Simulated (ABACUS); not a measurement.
**A series of single points on KF**

System: KF (2 atoms in the cell).
Method: Kohn-Sham DFT of a periodic cell, PBE, PseudoDojo NC SR 0.4.1 PBE standard, no spin polarisation (ABACUS 3.10.1).

The 7 runs differ only in the geometry, by an even scaling of the cell at fixed fractional positions. The structure derives from an entry of the Crystallography Open Database.

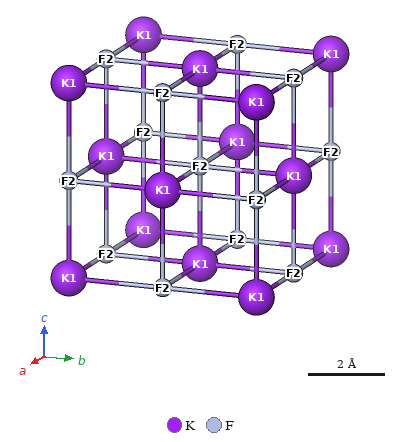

Figure 1. The structure of run 4 (ball-and-stick view of the cell 4 times as large as that of the calculation, set on its symmetry axes, seen slightly off an axis; atoms are numbered from 1 in the order of the input).

**The input of run 4**
```
INPUT_PARAMETERS
suffix              KF
calculation         scf
basis_type          lcao
pseudo_dir          ./
orbital_dir         ./
symmetry            1
dft_functional      pbe
ecutwfc             100
pseudo_rcut         10
nspin               1
nbands              12
ks_solver           genelpa
smearing_method     fd
smearing_sigma      0.00367493
scf_thr             1e-07
scf_nmax            100
mixing_type         broyden
mixing_beta         0.7
cal_force           1
cal_stress          1
out_mul             1
```

**File STRU of run 4**
```
ATOMIC_SPECIES
K 39.0983 K.upf
F 18.9984 F.upf

NUMERICAL_ORBITAL
K_confined-atom_10au_3s2p1d.orb
F_confined-atom_6au_2s2p1d.orb

LATTICE_CONSTANT
1.8897261246

LATTICE_VECTORS
0.0000000000 2.6718500000 2.6718500000
2.6718500000 0.0000000000 2.6718500000
2.6718500000 2.6718500000 0.0000000000

ATOMIC_POSITIONS
Direct

K
0.0
1
0.0000000000 0.0000000000 0.0000000000 1 1 1

F
0.0
1
0.5000000000 0.5000000000 0.5000000000 1 1 1
```

**File KPT of run 4**
```
K_POINTS
0
Gamma
9 9 9 0 0 0
```

Command:
```bash
OMP_NUM_THREADS=1 mpirun -np 4 abacus > log
```

Lattice vectors (Å) and fractional positions of run 4:
```
   0.000000    2.671850    2.671850
   2.671850    0.000000    2.671850
   2.671850    2.671850    0.000000
K   0.000000  0.000000  0.000000
F   0.500000  0.500000  0.500000
```

Run 3 differs from it as follows:
```diff
-0.0000000000 2.6718500000 2.6718500000
-2.6718500000 0.0000000000 2.6718500000
-2.6718500000 2.6718500000 0.0000000000
+0.0000000000 2.6539175805 2.6539175805
+2.6539175805 0.0000000000 2.6539175805
+2.6539175805 2.6539175805 0.0000000000
```

**Results, with one run withheld**

```tsv
run	volume per atom (Å³)	free energy per atom, from the lowest run given (meV)	pressure (GPa)	gap on the mesh (eV)
1	17.929	18.26	3.71	6.41
2	18.311	10.64	2.73	6.29
3	18.692	?	?	?
4	19.074	1.74	1.06	6.06
5	19.455	0.11	0.36	5.95
6	19.837	0.00	−0.28	5.85
7	20.218	1.35	−0.84	5.75
```

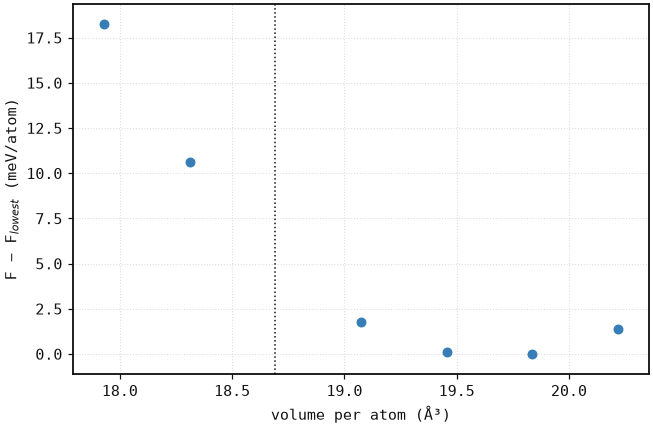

Figure 2. Free energy per atom of the runs given; the dotted line marks run 3.

Fit the runs given and predict run 3.

A cubic polynomial in V^(−2/3) (the Birch–Murnaghan form), fitted to the 6 runs given, misses them by at most 0.02 meV per atom. With x = V^(−2/3) − 0.13991 Å⁻², it reads F = 1.5402 + 1272.3 x + 2.4147e+05 x² + 4.4929e+05 x³ (meV per atom). At run 3 it gives 5.21 meV per atom, and the run itself gives 5.21. The slope of the fit gives a pressure −dF/dV of 1.85 GPa there, and the run prints 1.85 GPa. The fit has its minimum at 19.665 Å³ per atom, where V d²F/dV² gives 32.5 GPa: the bulk modulus at this level, since symmetry fixes the shape and the positions. The gap on the mesh goes, without turning, from 6.41 eV in run 1 to 5.75 eV in run 7; run 3 has 6.17 eV. These are gaps of this functional on this mesh, which can miss the band edges; they aren't the measured gap.

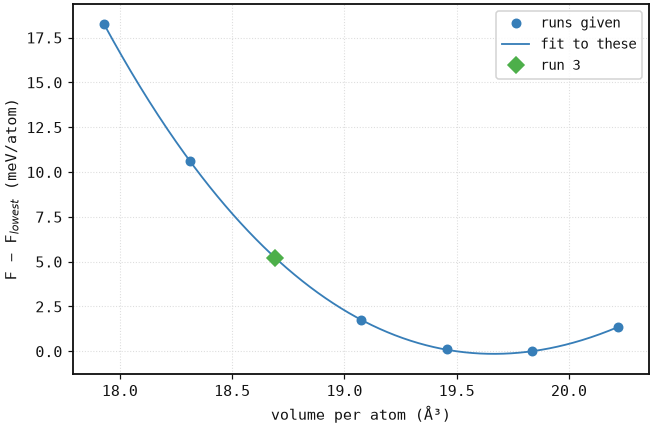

Figure 3. The fit and the withheld run.

**Some lines of the output (run 3)**
```
[...]
 E_Fermi        0.4388165564         5.9704055436
 E_Fermi        0.4130772247         5.6202039695
 E_Fermi        0.4062799673         5.5277225389
 E_Fermi        0.4138951663         5.6313326365
 E_Fermi        0.4127375665         5.6155826828
 E_Fermi        0.4133625352         5.6240858179
 E_Fermi        0.4133249088         5.6235738845
 E_Fermi        0.4133363736         5.6237298716
 E_KS(sigma->0) -109.6417758036      -1491.7528897672
 E_Fermi        0.4133362780         5.6237285708
 final etot is -1491.7528898 eV
 EFERMI = 5.6237285708 eV
 TOTAL-PRESSURE: 18.484577 KBAR
 !FINAL_ETOT_IS -1491.7528897672134462 eV
```

Notes: Points of doubt noted for this run: home made orbitals.

Wall times with 2 atoms in the input: PBE equation of state (6 runs), 5 to 5.9 s each; PBE single point, 5.4 s. They ran on 4 MPI ranks of Intel Xeon Platinum 8581C (Emerald Rapids). The times give a sense of scale, and aren't a controlled comparison. The hosts were shared with other jobs, which can slow a run.
